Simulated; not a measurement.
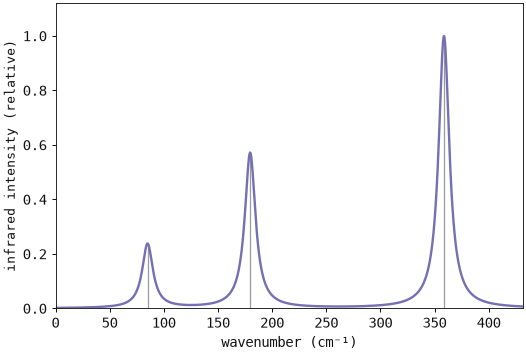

Plotted: infrared spectrum of the zone-centre phonons. Lines are broadened by Lorentzians of 12 cm⁻¹ full width; the spectrum is scaled to its strongest line. These are zero-field (TO) frequencies; inactive modes don't show.

Method: perturbation theory at the zone centre of a relaxed insulator, optical modes (intensities summed over a level), dielectric tensors and Born charges, a negative frequency is imaginary, spin-unpolarised plane waves. Level: PBEsol.

> For which of these solids was it computed?
A. Na₃P, P6_3/mmc (No. 194), 23.0 Å³/atom
B. CaYAlO₄, I4mm (No. 107), 11.1 Å³/atom
C. CsCaF₃, Pm-3m (No. 221), 18.2 Å³/atom
D. Al₂CdS₄, I-4 (No. 82), 22.1 Å³/atom

C, CsCaF₃: strongest line at 358.7, highest clear line at 358.7 cm⁻¹. The others give: Na₃P, strongest line at 140.5, highest clear line at 228.2 cm⁻¹; Al₂CdS₄, strongest line at 415.6, highest clear line at 444.1 cm⁻¹; CaYAlO₄, strongest line at 371.7, highest clear line at 808.9 cm⁻¹.

For Na₃P, limits of the calculation: response not fully shown to be converged on the k mesh.

Run times: 4 timed runs behind this (PBEsol phonon) needed 47 s to 13 min of wall time each, on 2 threads of AMD EPYC 7R13 (Zen 3). Launch command of the longest: `dft run input.yaml --threads 2 --pin off --max-ram 29491MiB --backend cpu --events-out ev --progress --plain --runs-dir out`. The hosts were shared, so the times are rough. The program was a development build.
